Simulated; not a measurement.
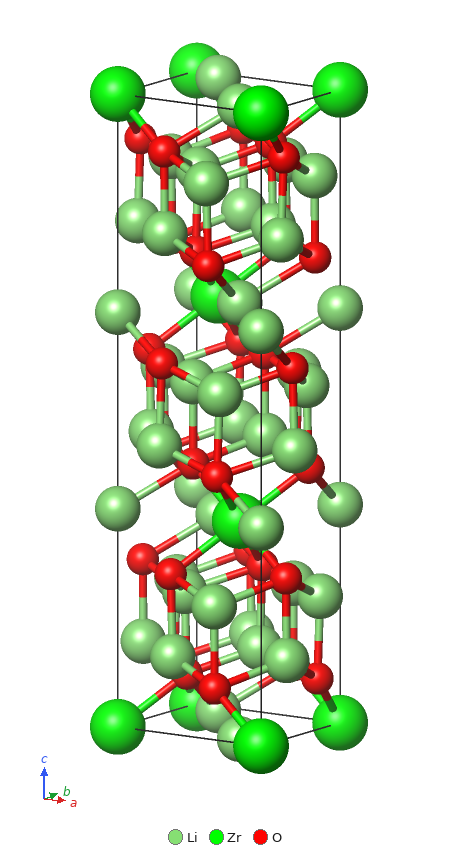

Structure drawing (ball-and-stick), viewed slightly off an axis. The frame is the conventional unit cell; atoms at its boundary are shown with their periodic copies.

Li$_{8}$ZrO$_{6}$, space group R-3 (No. 148), a = 5.457 Å, b = 5.457 Å, c = 15.421 Å, α = 90.00°, β = 90.00°, γ = 120.00°. Origin of the cell: a structure listed in the Materials Project. Earlier steps of the study may have refined or changed the cell and positions. It was the input of a calculation with the program.

This one geometry was computed with an electronic-structure code (DFT, plane waves, PAW) at five levels of theory: HSE06, r2SCAN, PBE, PBE0 and PBE with spin-orbit coupling. It was relaxed beforehand with r2SCAN.

Which level gives the highest pressure at this volume, and what does that say about its equilibrium volume?

Highest: PBE (3.0 GPa) and PBE with spin-orbit coupling (3.0 GPa), which points to the largest equilibrium volume. Lowest, with the smallest volume: HSE06 (-1.0 GPa) and PBE0 (-0.9 GPa). Levels within 0.5 GPa of each other can't be told apart.

How does the band gap change with the level of theory?

PBE with spin-orbit coupling: a gap of 5.00 eV, indirect; PBE: a gap of 5.01 eV, indirect; r2SCAN: a gap of 5.56 eV, indirect; HSE06: a gap of 6.65 eV, indirect; PBE0: a gap of 7.42 eV, indirect.

Collect the results in a table.

| level | cutoff (eV) | k-mesh of the run's cell | gap (eV) | pressure (GPa) |
| --- | --- | --- | --- | --- |
| HSE06 | 420 | 4×4×4 | 6.65 | -1.0 |
| r2SCAN | 500 | 6×6×6 | 5.56 | 0.0 |
| PBE | 420 | 6×6×6 | 5.01 | 3.0 |
| PBE0 | 420 | 4×4×4 | 7.42 | -0.9 |
| PBE with spin-orbit coupling | 420 | 6×6×6 | 5.00 | 3.0 |

Gaps are taken on the k-mesh, the band path or extra points of each run.

Timing: 5 timed runs behind this (inputs of 15 atoms) took 5.9 to 91 s of wall time each (median 28 s), on one NVIDIA H100 GPU, with 2 threads of AMD EPYC 7R13 (Zen 3). Of these: r2SCAN single point, 5.9 s; PBE band structure, 15 s; HSE06 single point, 73 s; PBE0 single point, 91 s. Each time covers all that its run computed. The hosts were shared, so the times are rough. The program was a development build.
